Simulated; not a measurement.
LiZn24S24 (cell charge +1, with a compensating background) (cell with a defect)

LiZn24S24 (cell charge +1, with a compensating background) (cell with a defect), 49 atoms, a = 9.94 Å, b = 9.94 Å, c = 9.94 Å, α = 84.08°, β = 84.08°, γ = 84.08°.

Computed with an electronic-structure code, DFT PBE, scalar-relativistic, plane waves, PAW.

### Predict the valence pseudo-density and electron localisation function between the atoms.

Zn–S (2.36 Å): ρ at the midpoint is about 0.5 e/Å³; the ELF peaks at about 0.90 in the valence shell of S, 0.8 Å from its nucleus, and is about 0.55 at the midpoint.
Zn–S (2.38 Å): the density is about 0.48 e/Å³ at the midpoint; the ELF peaks at about 0.90 in the valence shell of S, 0.8 Å from its nucleus, and is about 0.55 at the midpoint.

### Does the calculation give a band gap?

It is gapped, with a Kohn–Sham gap of 3.1 eV at the computed k-points (the band edges may lie off the mesh, which would make the gap smaller).

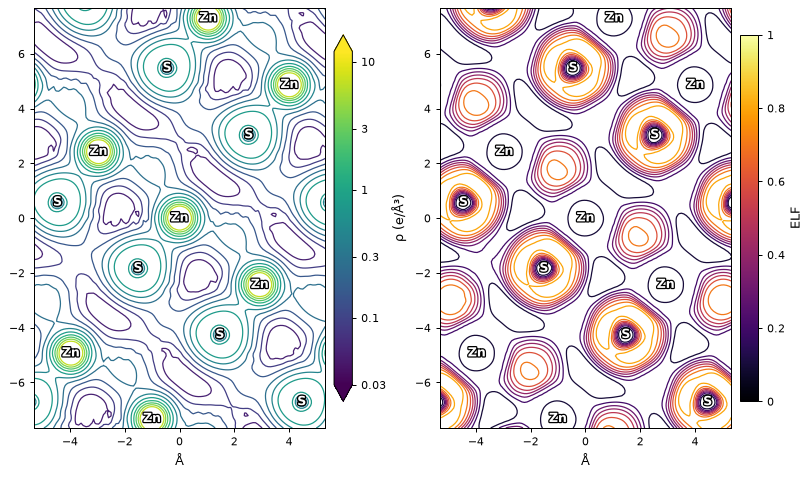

Computed valence pseudo-density and electron localisation function on the (11̄0) plane of the calculation cell, in this order. 

The density is the valence pseudo-density of a PAW calculation; it isn't the true density close to the nuclei.

Cost: a run of the PBE relaxation behind this (49 atoms in its input) took 80 s on 4 threads of Arm Neoverse V1, with a peak memory of 2.6 GiB. Command: `dft run input.yaml --threads 4 --pin off --max-ram 6144MiB --backend cpu --events-out ev --progress --plain --runs-dir out`. The host was shared, and the program was a development build.
